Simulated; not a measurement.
# TiO2: what the fields show

```
Ti O
1.0
     3.76879    0.00000    0.00000
     0.00000    3.76879    0.00000
     0.00000    0.00000    9.55831
Ti O
4 8
Direct
  0.00000 0.00000 0.00000
  0.50000 0.50000 0.50000
  0.00000 0.50000 0.25000
  0.50000 0.00000 0.75000
  0.00000 0.50000 0.45743
  0.50000 0.00000 0.95743
  0.00000 0.00000 0.20743
  0.50000 0.50000 0.70743
  0.00000 0.50000 0.04257
  0.50000 0.00000 0.54257
  0.00000 0.00000 0.79257
  0.50000 0.50000 0.29257
```

Space group I4₁/amd; a cell that goes back to a database of computed crystals (as listed there, or changed since), not necessarily the ambient phase; computed without spin polarisation.

These are results of DFT PBEsol, scalar-relativistic, plane waves, PAW, not measurements.

Core electrons are frozen (PAW), and the valence fields are smoothed inside the atomic spheres.

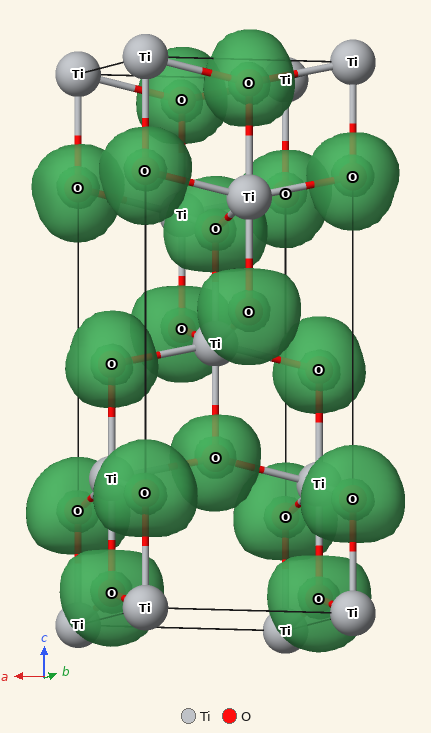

Figure 1. Isosurface of the ELF at 0.7 (green), seen at an oblique angle. Core shells and regions of very low density are left out. Sticks mark near contacts.

**Identify the bonds, lone pairs and shells in this picture.**

At this value the surface marks out eight regions wrapped around O (the valence shell of each), counted in one cell of 12 atoms. Regions shared between cells count once. Profiles from the grid: Ti–O (1.93 Å): the ELF peaks at about 0.80 in the valence shell of O, 0.6 Å from its nucleus, and is about 0.20 at the midpoint: no shared electron pair shows on this line. Ti–O (1.98 Å): the ELF peaks at about 0.85 in the valence shell of O, 0.6 Å from its nucleus, and is about 0.20 at the midpoint; no localised pair shows between them.

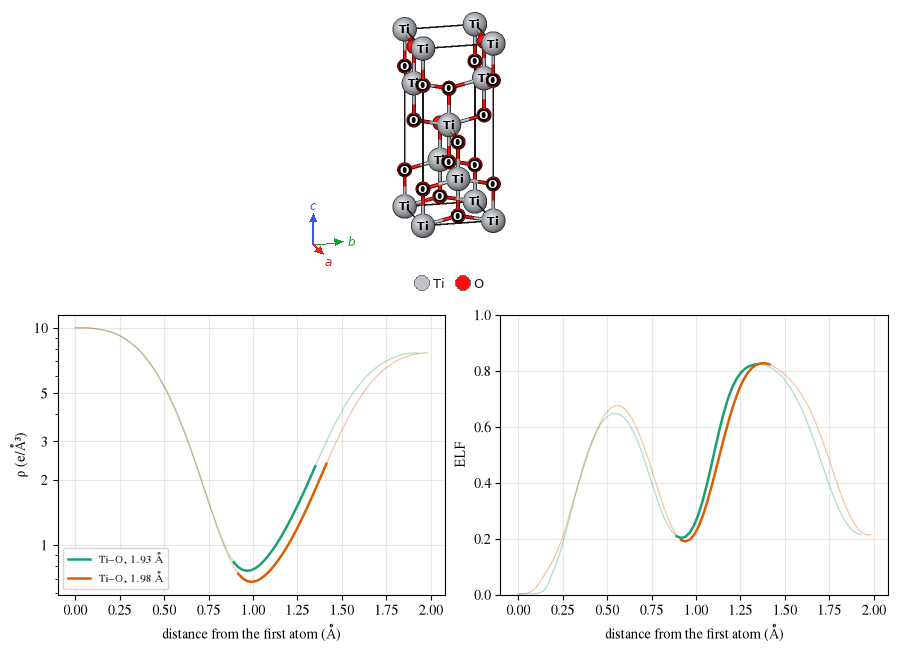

Figure 2. Valence pseudo-density and electron localisation function along straight lines between neighbouring atoms. Thin, pale parts lie inside the atomic spheres. The structure is drawn too.

**Compare the contacts.**

Ti–O (1.93 Å): the density is about 0.76 e/Å³ at the midpoint; the ELF peaks at about 0.80 in the valence shell of O, 0.6 Å from its nucleus, and is about 0.20 at the midpoint; no shared electron pair shows on this line.
Ti–O (1.98 Å): the density is about 0.68 e/Å³ at the midpoint; the ELF peaks at about 0.85 in the valence shell of O, 0.6 Å from its nucleus, and is about 0.20 at the midpoint (no localised pair shows between them).

**Does the calculation give a band gap?**

It is gapped, with a Kohn–Sham gap of 2.1 eV on the k-point mesh, an upper bound to the gap of this method.

The PBEsol cell relaxation behind this (6 atoms in its input) needed 13 s on 8 threads of Arm Neoverse V1, with a peak memory of 0.59 GiB. The command was `dft run input.yaml --threads 8 --pin off --max-ram 16384MiB --backend cpu --events-out ev --progress --plain --runs-dir out`. The host was shared, so the time is rough. The program was a development build.
